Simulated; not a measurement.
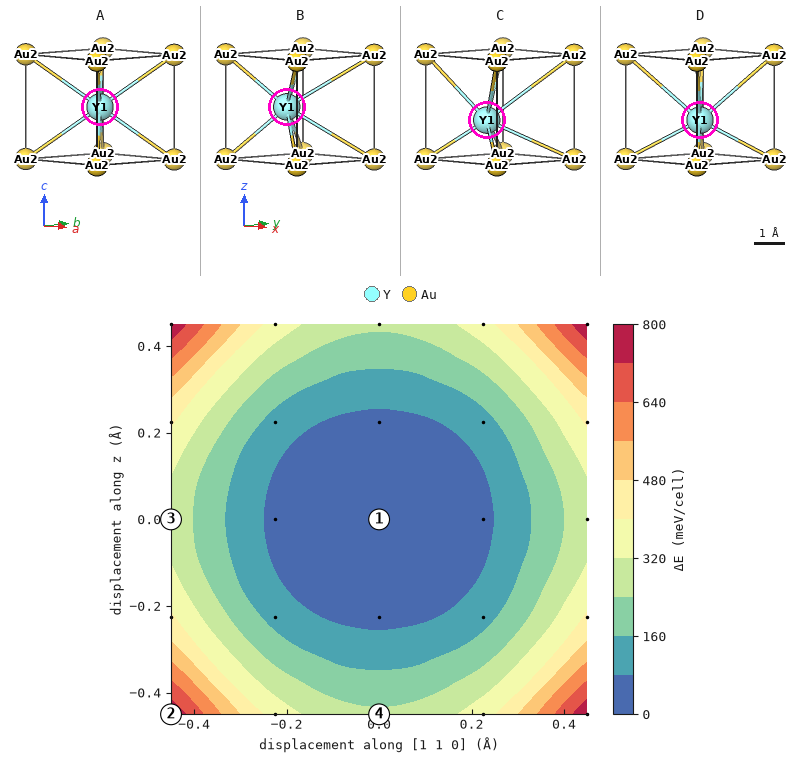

Energy scan for a crystal of YAu (Pm-3m), in which Y1 (one in each cell of 2 atoms) is moved over the plane of the Cartesian directions [1 1 0] and z, all else fixed. The map is interpolated between the computed points (dots). The frames are shuffled; each belongs to one numbered point. The picture is a ball-and-stick view of the cell of the calculation, seen nearly along the normal of the scanned plane. The ringed atoms are those of the scanned coordinates.

Theory: DFT PBEsol, scalar-relativistic, plane waves, PAW. Settings: plane-wave cutoff 420 eV; k-point mesh 14 × 14 × 14; occupations gaussian; smearing width 0.15 eV; no spin polarisation. Energies (free energies at the smearing named) are counted from the cell as listed in its source, which wasn't relaxed.

Q: Which frame belongs to which numbered point?

A: Point 1 is frame A, at (0.000, 0.000) and 0 meV/cell; 2 is frame C, at (−0.450, −0.450) and 780 meV/cell; 3 is frame B, at (−0.450, 0.000) and 293 meV/cell; 4 is frame D, at (0.000, −0.450) and 254 meV/cell. In pairs of (displacement along [1 1 0] (Å); displacement along z (Å)): the lowest computed point lies at (0.000, 0.000) (0 meV/cell), the highest at (−0.450, −0.450), (0.450, 0.450), (0.450, −0.450), (−0.450, 0.450) (780 meV/cell).  Over the ranges scanned the energy rises by about as much along both axes.

Time and hardware: 9 of the runs behind this (PBEsol single point; inputs of 2 atoms) needed 6.7 to 75 s of wall time each (median 31 s), on one thread of Arm Neoverse V1. Launch command: `dft run input.yaml --threads 1 --pin off --max-ram 2560MiB --backend cpu --events-out ev --progress --plain --runs-dir out`. The hosts were shared with other jobs. The program was a development build.
